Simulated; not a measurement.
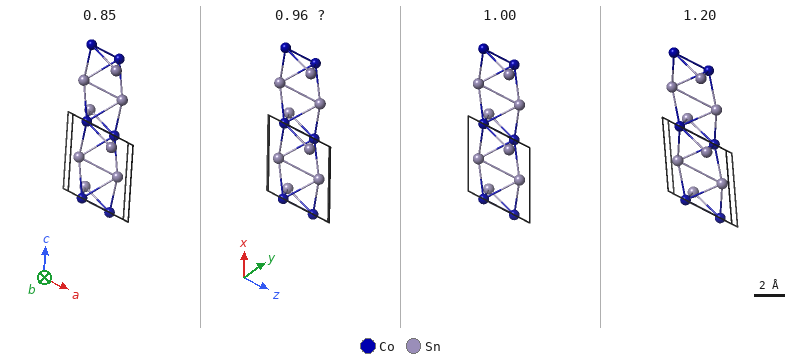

Energy scan for a crystal of CoSn2 (I4/mcm), in which the ratio of the cell's length along z to its lengths across, counted as 1 for the reference, is changed at fixed volume (a c/a path), with the atoms kept at their fractional coordinates. x, y and z are the Cartesian axes of the input. Style: ball-and-stick. Shown: the cell of the calculation, repeated 1 × 1 × 2 with one cell outlined, along the b axis.

Computed with an electronic-structure code, DFT PBE, scalar-relativistic, plane waves, PAW. (plane-wave cutoff 420 eV; k-point mesh 12 × 12 × 12; occupations gaussian; smearing width 0.15 eV; no spin polarisation). Energies (free energies at the smearing named) are counted from the relaxed crystal.

```tsv
axial ratio over its reference value	ΔE (meV/atom)
0.85	149.0
0.92	39.4
0.96	?
1.00	0.0
1.10	40.5
1.20	139.0
```

> Fill in the missing row.

A straight line between the two neighbours gives 19.7 meV/atom. A cubic through the four nearest rows (0.85, 0.92, 1.00, 1.10) gives, with Lagrange weights, (−0.0853)(149.0) + (0.6111)(39.4) + (0.5133)(0.0) + (−0.0391)(40.5) = 9.8 meV/atom. The calculation gives 9.6 meV/atom, so the cubic is 0.2 meV/atom too high and the straight line 10.1 meV/atom too high, as the curve bends upwards here.

The whole profile:

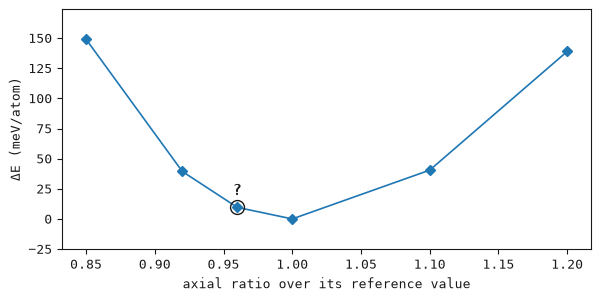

Run times: 6 of the runs behind this (PBE single point; inputs of 6 atoms) took 1.8 to 2.7 min of wall time each (median 2.2 min), on one thread of AMD EPYC (Zen 3). Launch command: `dft run input.yaml --threads 1 --pin off --max-ram 2560MiB --backend cpu --events-out ev --progress --plain --runs-dir out`. The hosts were shared, so the times are rough. The program was a development build.
